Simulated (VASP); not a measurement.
System: TaN, space group P6_3/mmc (No. 194).

The given structure:
```xyz
4
Lattice="2.9154 0.0000 0.0000 -1.4577 2.5248 0.0000 0.0000 0.0000 5.9296" Properties=species:S:1:pos:R:3 pbc="T T T"
Ta    0.0000    0.0000    2.9648
Ta    0.0000    0.0000    0.0000
N     0.0000    1.6832    1.4824
N     1.4577    0.8416    4.4472
```

Calculation (VASP 6.6.1): plane-wave DFT, no spin polarisation; elastic constants in Voigt order on the axes of the given cell. Level: PBE.

- k mesh: 7×7×4
- occupations: Gaussian
- smearing width: 0.02 eV
- potentials: VASP PAW PBE potentials, recommended
- wave cutoff: 600 eV
- read at: relaxed cell

The cell shown is the relaxed one, at which the result was read.

Predict the Young's modulus as a function of direction in the xy, xz and yz planes.

Over all directions E runs from 357 to 767 GPa, a ratio of 2.1. E is 357 GPa along x, 357 GPa along y and 767 GPa along z, and 477 GPa along the body diagonal x + y + z. The Hill averages are K = 328 GPa and G = 201 GPa; K/G = 1.63.

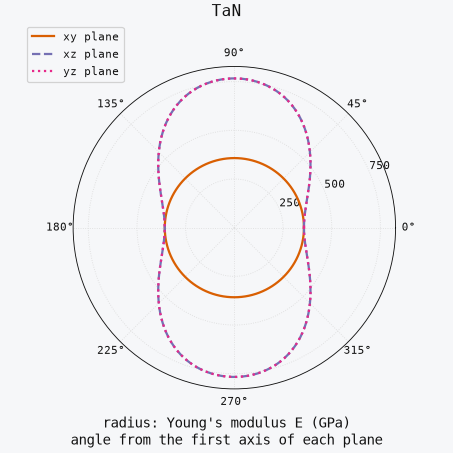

The PBE elastic-constant run behind this (4 atoms in its input) took 15 min of wall time on one MPI rank of AMD EPYC 7R43 (Zen 3). Launch command: `mpirun -np 1 vasp_std > vasp.out`. The host was shared with other jobs, which can slow a run.
